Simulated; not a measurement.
## Single-point calculation of Ti6O (part 2 of 2)

Ti6O (slab, 21 atoms in the cell); DFT, PBE, plane waves, PAW, spin-polarised; cutoff 420 eV, 9×9×1 k-mesh, Gaussian smearing of 0.1 eV, collinear spins. The structure derives from an entry of the Crystallography Open Database. Some settings of this run were made unusual or wrong on purpose.

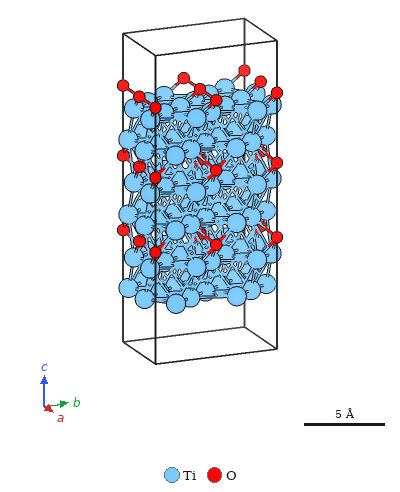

The structure as given in the input (ball-and-stick view of the 2 × 2 repeat of the cell, with the vacuum cut short, seen slightly off an axis).

**Output, continued**
```
--- Forces (eV/Å), atoms counted from 1 ---
  atom   1  Ti     0.02365176    -0.04096605    -0.04601589
  atom   2  Ti     0.02365176     0.04096605    -0.04601589
  atom   3  Ti    -0.04730352     0.00000000    -0.04601589
  atom   4  Ti     0.02668637     0.04622215     0.04335204
  atom   5  Ti     0.02668637    -0.04622215     0.04335204
  atom   6  Ti    -0.05337275     0.00000000     0.04335204
  atom   7  O      0.00000000     0.00000000    -0.01863532
  atom   8  Ti     0.00231840    -0.00401558     0.01146925
  atom   9  Ti     0.00231840     0.00401558     0.01146925
  atom  10  Ti    -0.00463680    -0.00000000     0.01146925
  atom  11  Ti     0.00475000     0.00822725     0.00001251
  atom  12  Ti     0.00475000    -0.00822725     0.00001251
  atom  13  Ti    -0.00950000     0.00000000     0.00001251
  atom  14  O     -0.00000000    -0.00000000     0.00079368
  atom  15  Ti     0.00055983    -0.00096966    -0.00091444
  atom  16  Ti     0.00055983     0.00096966    -0.00091444
  atom  17  Ti    -0.00111966     0.00000000    -0.00091444
  atom  18  Ti    -0.00111090    -0.00192414    -0.00136987
  atom  19  Ti    -0.00111090     0.00192414    -0.00136987
  atom  20  Ti     0.00222181    -0.00000000    -0.00136987
  atom  21  O     -0.00000000    -0.00000000    -0.00175261
  max |Σ_I F_I| component: 6.57e-6 eV/Å
--- Band table (eV; the first three rows and the last of 24) ---
  k-point 0 ↑: bands = ["-52.0295", "-51.9499", "-51.9434", "-51.9434", "-51.8554", "-51.8554", "-51.8384", "-51.7692", "-51.7336", "-51.7258", "-51.7258", "-51.7078", "-51.7077", "-51.7077", "-51.6778", "-51.6778", "-51.6440", "-51.6440", "-28.5361", "-28.5148", "-28.4435", "-28.3824", "-28.3824", "-28.3617", "-28.3607", "-28.3607", "-28.3480", "-28.3342", "-28.3297", "-28.3297", "-28.2875", "-28.2875", "-28.2416", "-28.2264", "-28.2264", "-28.2127", "-28.1935", "-28.1735", "-28.1735", "-28.1357", "-28.1104", "-28.0617", "-28.0617", "-28.0533", "-28.0230", "-28.0118", "-28.0118", "-28.0039", "-27.9947", "-27.9947", "-27.9712", "-27.9577", "-27.9577", "-27.9513", "-27.9378", "-27.9378", "-27.9214", "-27.9214", "-27.8862", "-27.8862", "-27.8826", "-27.8536", "-27.8536", "-27.8158", "-27.8158", "-27.8029", "-27.7574", "-27.7574", "-27.7347", "-27.7347", "-27.7122", "-27.7122", "-15.6255", "-15.5932", "-14.1200", "-2.2293", "-2.0992", "-1.9333", "-1.9333", "-1.8864", "-1.8864", "-0.4139", "-0.3921", "-0.3921", "-0.2127", "0.2677", "0.9668", "1.7686", "2.5458", "3.0173", "3.4143", "3.4419", "3.5350", "3.5813", "3.6536", "3.6536", "3.7024", "3.7621", "3.8026", "3.8026", "3.9116", "3.9950", "4.0174", "4.0174", "4.1180", "4.1180", "4.2553", "4.2553", "4.3127", "4.3127", "4.4723", "4.6844", "4.7358", "4.7358", "4.7644", "4.8167", "4.9557", "4.9722", "4.9722", "5.0621", "5.0770", "5.0770", "5.3378", "5.3378", "5.4205", "5.4205", "5.5210", "5.5210", "5.5669", "5.5669", "5.5862", "5.7877", "5.7877", "5.8068", "5.9535", "5.9796", "5.9796", "6.1461", "6.4393", "6.4514", "6.5211", "6.5211", "6.7484", "6.7484", "6.7974", "6.7974", "6.9470", "6.9810", "7.0377", "7.0377"]
  k-point 1 ↑: bands = ["-52.0264", "-51.9467", "-51.9452", "-51.9447", "-51.8574", "-51.8567", "-51.8349", "-51.7667", "-51.7315", "-51.7290", "-51.7282", "-51.7081", "-51.7079", "-51.7057", "-51.6789", "-51.6785", "-51.6454", "-51.6450", "-28.5325", "-28.5149", "-28.4506", "-28.4140", "-28.4033", "-28.3817", "-28.3659", "-28.3538", "-28.3412", "-28.3285", "-28.3056", "-28.2983", "-28.2922", "-28.2893", "-28.2474", "-28.2416", "-28.2281", "-28.1956", "-28.1852", "-28.1680", "-28.1568", "-28.1167", "-28.0925", "-28.0728", "-28.0612", "-28.0537", "-28.0360", "-28.0165", "-28.0112", "-28.0024", "-28.0017", "-27.9757", "-27.9656", "-27.9614", "-27.9527", "-27.9471", "-27.9384", "-27.9362", "-27.9178", "-27.9092", "-27.8878", "-27.8830", "-27.8757", "-27.8518", "-27.8510", "-27.8315", "-27.8215", "-27.8024", "-27.7715", "-27.7618", "-27.7491", "-27.7378", "-27.7278", "-27.7157", "-15.6236", "-15.5920", "-14.1180", "-2.2037", "-2.0835", "-1.9524", "-1.9431", "-1.9165", "-1.8925", "-0.4827", "-0.4017", "-0.2810", "-0.1059", "0.3634", "1.0512", "1.8552", "2.5977", "3.0434", "3.3494", "3.3875", "3.4255", "3.4764", "3.5267", "3.5913", "3.6482", "3.6736", "3.6833", "3.7854", "3.9107", "3.9281", "3.9789", "4.0020", "4.1095", "4.1349", "4.2405", "4.2601", "4.3416", "4.4489", "4.4624", "4.6297", "4.6763", "4.7313", "4.7849", "4.8503", "4.9243", "5.0270", "5.0434", "5.0946", "5.1503", "5.1744", "5.2784", "5.3660", "5.4045", "5.4256", "5.4690", "5.5031", "5.5601", "5.5865", "5.6355", "5.7072", "5.7917", "5.8475", "5.9348", "5.9958", "6.0323", "6.1893", "6.3584", "6.3947", "6.4723", "6.4816", "6.6225", "6.6549", "6.7499", "6.8450", "6.9014", "6.9467", "7.0146", "7.0782"]
  k-point 2 ↑: bands = ["-52.0178", "-51.9510", "-51.9477", "-51.9377", "-51.8636", "-51.8597", "-51.8248", "-51.7597", "-51.7386", "-51.7333", "-51.7256", "-51.7103", "-51.7089", "-51.6994", "-51.6823", "-51.6803", "-51.6497", "-51.6471", "-28.5353", "-28.5032", "-28.4535", "-28.4498", "-28.4207", "-28.4005", "-28.3707", "-28.3590", "-28.3547", "-28.3402", "-28.3003", "-28.2834", "-28.2771", "-28.2530", "-28.2404", "-28.2322", "-28.2258", "-28.1950", "-28.1595", "-28.1466", "-28.1222", "-28.0989", "-28.0922", "-28.0880", "-28.0585", "-28.0499", "-28.0453", "-28.0306", "-28.0188", "-28.0040", "-27.9936", "-27.9879", "-27.9669", "-27.9461", "-27.9368", "-27.9289", "-27.9205", "-27.9158", "-27.9105", "-27.8940", "-27.8836", "-27.8745", "-27.8678", "-27.8600", "-27.8458", "-27.8426", "-27.8385", "-27.8094", "-27.8018", "-27.7867", "-27.7735", "-27.7650", "-27.7480", "-27.7265", "-15.6189", "-15.5888", "-14.1132", "-2.1424", "-2.0540", "-2.0124", "-1.9649", "-1.9497", "-1.9113", "-0.5470", "-0.4287", "-0.1778", "0.2381", "0.6554", "1.2938", "2.0964", "2.7401", "3.0326", "3.1639", "3.1932", "3.2106", "3.2369", "3.3338", "3.4289", "3.4446", "3.5577", "3.5655", "3.7015", "3.8143", "3.8646", "3.9169", "4.0070", "4.0667", "4.1408", "4.1841", "4.2062", "4.3692", "4.3849", "4.4354", "4.4763", "4.5286", "4.7193", "4.8889", "4.9387", "5.0055", "5.0453", "5.0921", "5.1525", "5.2057", "5.2348", "5.2948", "5.3481", "5.3869", "5.4216", "5.4385", "5.5731", "5.5856", "5.6914", "5.7568", "5.7878", "5.8462", "5.9290", "5.9517", "6.0322", "6.1226", "6.2171", "6.2343", "6.2979", "6.3802", "6.4276", "6.4750", "6.5381", "6.7006", "6.8010", "6.9006", "6.9740", "7.0110", "7.1141"]
  k-point 11 ↓: bands = ["-51.9076", "-51.8892", "-51.8892", "-51.7750", "-51.7671", "-51.7671", "-51.7519", "-51.7425", "-51.7425", "-51.7250", "-51.7191", "-51.7191", "-51.7020", "-51.6940", "-51.6940", "-51.5320", "-51.5320", "-51.5265", "-28.5358", "-28.4261", "-28.3710", "-28.3452", "-28.3452", "-28.3134", "-28.3002", "-28.3002", "-28.2780", "-28.2780", "-28.2421", "-28.2309", "-28.2309", "-28.1942", "-28.1924", "-28.1924", "-28.1434", "-28.1210", "-28.1210", "-28.0708", "-28.0708", "-28.0583", "-28.0471", "-28.0471", "-27.9959", "-27.9959", "-27.9900", "-27.9319", "-27.9319", "-27.9261", "-27.9261", "-27.9082", "-27.9038", "-27.8895", "-27.8895", "-27.8863", "-27.8863", "-27.8726", "-27.8692", "-27.8526", "-27.8389", "-27.8389", "-27.8235", "-27.8235", "-27.8096", "-27.7911", "-27.7911", "-27.7794", "-27.7555", "-27.7555", "-27.7426", "-27.6301", "-27.6301", "-27.6073", "-15.6102", "-15.5771", "-14.1024", "-2.0926", "-2.0926", "-2.0049", "-2.0049", "-1.9912", "-1.9344", "-0.5738", "-0.5738", "-0.1150", "2.0718", "2.0718", "2.3070", "2.3344", "2.3344", "2.5322", "2.6745", "2.6745", "2.8184", "3.0724", "3.0724", "3.3262", "3.3262", "3.4595", "3.4765", "3.4765", "3.6987", "3.7689", "3.7689", "3.9926", "3.9926", "3.9979", "4.0956", "4.1958", "4.2042", "4.2042", "4.3195", "4.3195", "4.4168", "4.6089", "4.6089", "5.1450", "5.2719", "5.2719", "5.4312", "5.4312", "5.4591", "5.5538", "5.5538", "5.6411", "5.6411", "5.7788", "5.8213", "5.8409", "5.8409", "5.9837", "5.9837", "5.9944", "6.0202", "6.0435", "6.0435", "6.2915", "6.2915", "6.3831", "6.5658", "6.5658", "6.7333", "6.9163", "6.9189", "6.9189", "7.0852", "7.2001", "7.2001", "7.3667", "7.3667", "7.4431"]
```

The run was set up as follows.

**Input file**
```yaml
crystal:
  lattice:
    - [5.114891963, 0.0, 0.0]
    - [-2.5574459815, 4.4296263776, 0.0]
    - [0.0, 0.0, 28.0115709134]
  atoms:
    - { symbol: Ti, position: [0.0, 0.3378531875, 0.2708882373] }
    - { symbol: Ti, position: [0.6621468125, 0.6621468125, 0.2708882373] }
    - { symbol: Ti, position: [0.3378531875, 0.0, 0.2708882373] }
    - { symbol: Ti, position: [0.32807387, 0.32807387, 0.3485523037] }
    - { symbol: Ti, position: [0.0, 0.67192613, 0.3485523037] }
    - { symbol: Ti, position: [0.67192613, 0.0, 0.3485523037] }
    - { symbol: O, position: [0.0, 0.0, 0.3936078632] }
    - { symbol: Ti, position: [0.0, 0.3316213732, 0.4375936468] }
    - { symbol: Ti, position: [0.6683786268, 0.6683786268, 0.4375936468] }
    - { symbol: Ti, position: [0.3316213732, 0.0, 0.4375936468] }
    - { symbol: Ti, position: [0.3313308018, 0.3313308018, 0.5188959428] }
    - { symbol: Ti, position: [0.0, 0.6686691982, 0.5188959428] }
    - { symbol: Ti, position: [0.6686691982, 0.0, 0.5188959428] }
    - { symbol: O, position: [0.0, 0.0, 0.5630511086] }
    - { symbol: Ti, position: [0.0, 0.3280223914, 0.6077137318] }
    - { symbol: Ti, position: [0.6719776086, 0.6719776086, 0.6077137318] }
    - { symbol: Ti, position: [0.3280223914, 0.0, 0.6077137318] }
    - { symbol: Ti, position: [0.3255338183, 0.3255338183, 0.6870603358] }
    - { symbol: Ti, position: [0.0, 0.6744661817, 0.6870603358] }
    - { symbol: Ti, position: [0.6744661817, 0.0, 0.6870603358] }
    - { symbol: O, position: [0.0, 0.0, 0.722216629] }
basis:
  ecutwfc: 420
kpoints:
  mp_grid: { grid: [9, 9, 1] }
hamiltonian:
  xc: pbe
scf:
  occupations: { method: gaussian, width: 0.1 }
  max_iter: 100
output:
  forces: true
  eigenvalues: true
efield:
  axis: 3
  dipole_correction: true
  ramp_width: 0.04
magnetization:
  spin_polarized: true
  initial_magnetization: 15
```

Launch command:
```bash
dft run input.yaml --threads 4 --pin off --max-ram 10240MiB --backend cpu --events-out ev --progress --plain --runs-dir out
```

**What the run reported**

| quantity | value |
| --- | --- |
| outcome | converged |
| electrons treated | 234 |
| free energy | −46700.7280 eV |
| Fermi energy | 5.042 eV |
| gap on the k-point mesh | none (metallic) |
| net moment of the cell | 2.20 μB |
| integrated absolute moment | 2.96 μB |
| largest force (length of the vector) | 0.069 eV/Å |
| hardware | 4 threads of Intel Xeon (Sapphire Rapids), 32 GiB of memory available, shared host |
| wall time | 1.9 min (CPU time 7.4 min) |
| peak memory | 3 GiB |

**Notes**

The input was spoiled on purpose: a spin that needn't suit the system (`magnetization`). The run converged; whether the setting changed the result can't be told without a sound run beside it.
